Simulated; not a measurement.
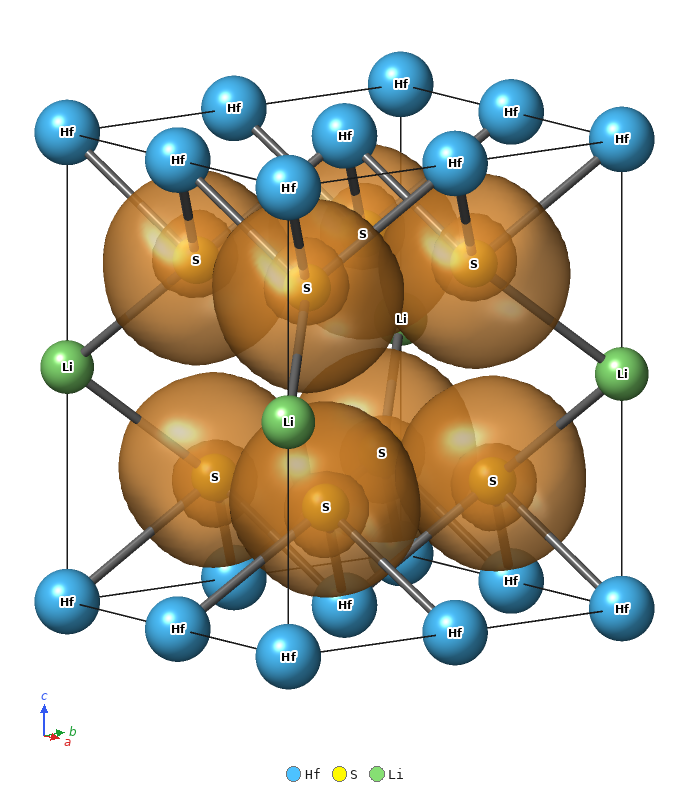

LiHf4S8. Isosurface of the ELF at 0.7 (orange), seen slightly off an axis. Core shells and regions of very low density are left out. Sticks mark near contacts.

Space group P-3m1; a cell that goes back to a database of computed crystals (as listed there, or changed since), not necessarily the ambient phase; computed without spin polarisation.

The calculation used an electronic-structure code, DFT PBE+D3(BJ), scalar-relativistic, plane waves, PAW.

Core electrons are frozen (PAW), and the valence fields are smoothed inside the atomic spheres.

Describe the localisation domains.

The surface consists of eight regions wrapped around S (the valence shell of each), counted in one cell of 13 atoms. Regions shared between cells count once.

Values along some short contacts:
Hf–S (2.53 Å): the ELF peaks at about 0.85 in the valence shell of S, 0.8 Å from its nucleus, and is about 0.40 at the midpoint. Li–S (2.55 Å): the ELF peaks at about 0.90 in the valence shell of S, 0.9 Å from its nucleus, and is about 0.75 at the midpoint.

Cost: the PBE+D3(BJ) cell relaxation behind this (13 atoms in its input) needed 88 s on 2 threads of Arm Neoverse V1, with a peak memory of 1 GiB. The command was `dft run input.yaml --threads 2 --pin off --max-ram 5120MiB --backend cpu --events-out ev --progress --plain --runs-dir out`. The host was shared with other jobs. The program was a development build.
